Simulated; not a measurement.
A series of calculations on PtSe₂

Part 1: Vibrations

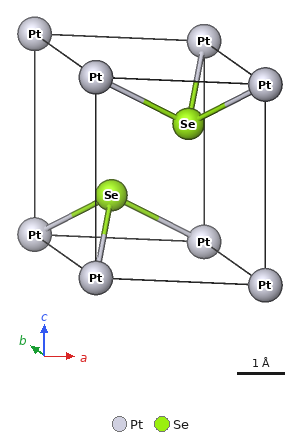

Normal modes of a crystal of PtSe2 relaxed at 8 GPa, at the zone centre. The picture is a ball-and-stick view of the cell of the calculation, seen slightly off an axis.

Theory: DFT PBE+D3(BJ), scalar-relativistic, plane waves, PAW. Set-up: plane-wave cutoff 420 eV; k-point mesh 12 × 12 × 10; occupations fermi dirac; smearing width 0.15 eV; target pressure 8 GPa; no spin polarisation.

The frequencies depend somewhat on the k-mesh and the smearing.

### Give the spectrum at this point.

The calculation's cell holds 3 atoms, so there are 6 optical modes, in 4 levels. The optical modes span E_g + A₂u + A₁g + E_u. No level is unstable.

| level | symmetry | frequency (cm⁻¹) | activity |
| --- | --- | --- | --- |
| 1 | E_g | 164 | Raman-active |
| 2 | A₂u | 224 | infrared-active |
| 3 | A₁g | 227 | Raman-active |
| 4 | E_u | 229 | infrared-active |

In this calculation the crystal has no gap, so free carriers would screen its infrared response.

The modes drawn as arrows (one member of each degenerate set):

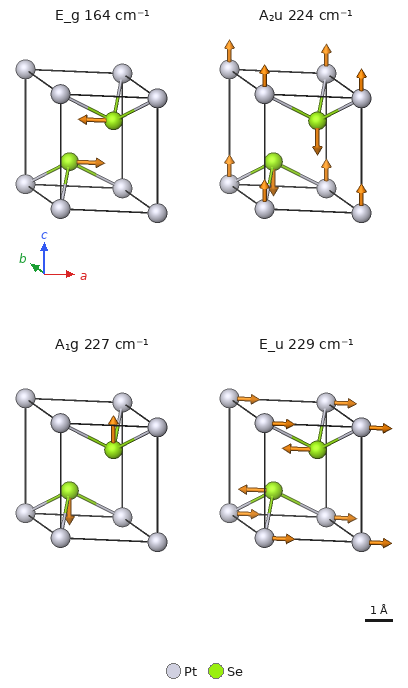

Part 2: One mode

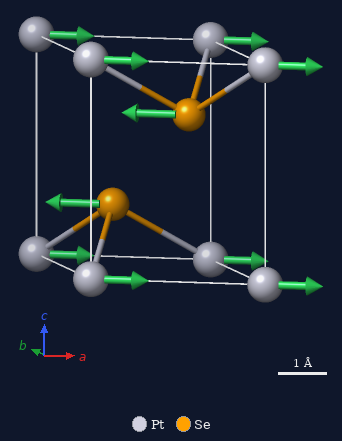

One vibrational mode of crystalline PtSe$_{2}$ relaxed at 3 GPa at the zone centre. The green arrows are the displacements of the atoms (eigenvector over the root of the mass), of arbitrary overall length and sign. Style: ball-and-stick. Shown: the cell of the calculation, slightly off an axis.

Theory: DFT PBE+D3(BJ), scalar-relativistic, plane waves, PAW. (plane-wave cutoff 420 eV; k-point mesh 12 × 12 × 10; occupations fermi dirac; smearing width 0.15 eV; target pressure 3 GPa; no spin polarisation)

The frequencies depend somewhat on the k-mesh and the smearing.

What mode is this, and where does it lie in the spectrum?

This is the E_u mode (doubly degenerate; one member of the set is drawn) at 219 cm⁻¹, the highest optical level, infrared-active by symmetry. The Se sublattice moves against the Pt sublattice, along a; the kinetic energy is shared as Se 55 %, Pt 45 %. In this calculation the crystal has no gap, so free carriers would screen its infrared response.

Part 3: Softest mode

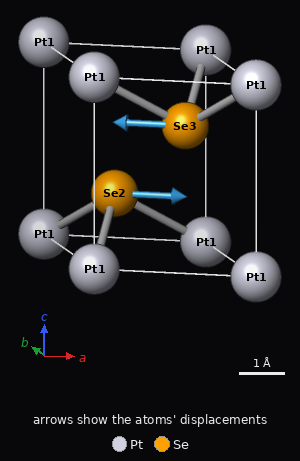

The lowest optical mode of solid PtSe2 relaxed at 15 GPa, space group P-3m1 (No. 164), at the zone centre. The blue arrows give the relative displacements of the atoms. The picture is a ball-and-stick view of the cell of the calculation, seen slightly off an axis.

These are results of DFT PBE+D3(BJ), scalar-relativistic, plane waves, PAW, not measurements.

The input:
```yaml
crystal:
  lattice:
    - [3.6873008439, 0.0, 0.0]
    - [-1.843650422, 3.1932962022, 0.0]
    - [0.0, 0.0, 4.3822568083]
  atoms:
    - { symbol: Pt, position: [0.0, 0.0, 0.0] }
    - { symbol: Se, position: [0.3333333333, 0.6666666667, 0.2865482907] }
    - { symbol: Se, position: [0.6666666667, 0.3333333333, 0.7134517093] }
basis:
  ecutwfc: 420
kpoints:
  mp_grid: { grid: [12, 12, 10] }
hamiltonian:
  xc: pbe
  dispersion: d3bj
scf:
  occupations: { method: fermi_dirac, width: 0.15 }
output:
  eigenvalues: true
phonons:
  method: dfpt
  eigenvectors: true
```

Run as
```bash
dft run input.yaml --threads 1 --pin off --max-ram 3072MiB --backend cpu --events-out ev --progress --plain --runs-dir out
```

The frequencies depend somewhat on the k-mesh and the smearing.

Is this crystal at a minimum with respect to the drawn distortion?

Yes: this softest mode has a real frequency, and so have all others here. That speaks for this wave vector alone: the rest of the zone isn't judged here. This is the E_g mode (doubly degenerate; one member of the set is drawn) at 21.5 meV, the lowest optical level, Raman-active by symmetry. The Pt atoms stay at rest; atoms of one kind move against one another, with no net shift of their sublattice.

Cost: 3 timed runs behind this (PBE+D3(BJ) phonon) needed 3.1 to 3.5 min of wall time each, on one thread of Intel Xeon Platinum 8488C (Sapphire Rapids). The hosts were shared with other jobs. The program was a development build.
